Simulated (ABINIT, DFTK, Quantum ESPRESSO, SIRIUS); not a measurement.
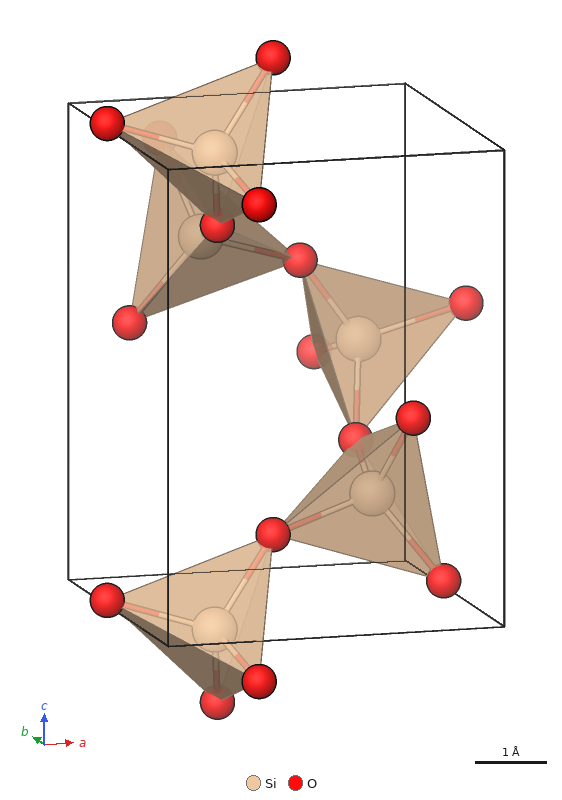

SiO₂, space group P4₃2₁2 (No. 96), a = 4.976 Å, b = 4.976 Å, c = 6.901 Å, α = 90.00°, β = 90.00°, γ = 90.00°. Structure drawing (polyhedral), viewed slightly off an axis. The wireframe shows the conventional unit cell. Some atoms of the next cells are drawn as well. The cell is a structure listed in the Materials Project. It needn't be the stable form of this composition.

One fixed geometry in four programs or potential sets. Alike in all runs: functional PBE; k mesh 6 × 6 × 4 on the run's cell of 12 atoms; occupations fermi-dirac, width 0.05 eV; no spin polarisation; no spin-orbit coupling.

| program | gap (eV) | pressure (GPa) |
| --- | --- | --- |
| DFTK (PseudoDojo 0.4.1 standard) | ? | ? |
| Quantum ESPRESSO (SSSP 1.3 efficiency) | 5.73 | 5.2 |
| ABINIT (JTH PAW PBE v2.0) | 5.72 | 3.0 |
| SIRIUS (PseudoDojo 0.4.1 standard) | 5.77 | 4.2 |

**Estimate the row of DFTK (PseudoDojo 0.4.1 standard).**

A gap of 5.77 eV and a pressure of 4.2 GPa. The other rows span 5.72 to 5.77 eV and 3.0 to 5.2 GPa.

Gaps are the least found among the computed k-points, which can miss the band edges. Plane-wave pressures hold the error of each finite cutoff. One further run, far from the rest for reasons not traced, is left out.

Wall times with 12 atoms in the input: PBE single point in Quantum ESPRESSO, 4.7 min on one thread. The times give a sense of scale. The hosts were shared, so the times are rough. Quantum ESPRESSO was version 7.5.
